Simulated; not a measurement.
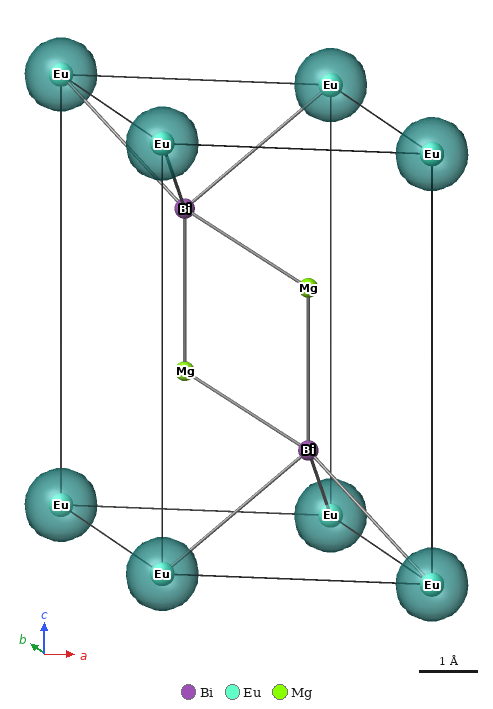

The picture shows: EuMg2Bi2. Isosurface of the spin density at +1.5 e/Å³ (teal), seen slightly off an axis. Sticks mark near contacts.

Space group P-3m1; no Hubbard U on the f states and no spin–orbit coupling; spin-polarised.

All numbers below come from Kohn-Sham DFT of a periodic cell, PBE, built-in PAW.

In a PAW calculation such maps are meaningful between the atoms, not at the nuclei.

```xyz
5
Lattice="4.7716 0.0000 0.0000 -2.3858 4.1323 0.0000 0.0000 0.0000 7.8365" Properties=species:S:1:pos:R:3 pbc="T T T"
Bi    0.0000    2.7549    5.8780
Bi    2.3858    1.3774    1.9585
Eu    0.0000    0.0000    0.0000
Mg    0.0000    2.7549    2.9183
Mg    2.3858    1.3774    4.9182
```

Question: Where is the spin, and how is it ordered?

Answer: The spin density sits on Eu: +6.9 μB in one cell of 5 atoms: parallel moments, as they must be, since the calculation's own cell holds one magnetic site. The cell of the calculation (5 atoms) carries 7.0 μB of net spin moment.

Run time: the PBE single point behind this (5 atoms in its input) took 21 s (wall time) on 2 threads of Arm Neoverse V2, with a peak memory of 0.62 GiB. The host was shared, so the time is rough. The program was a development build.
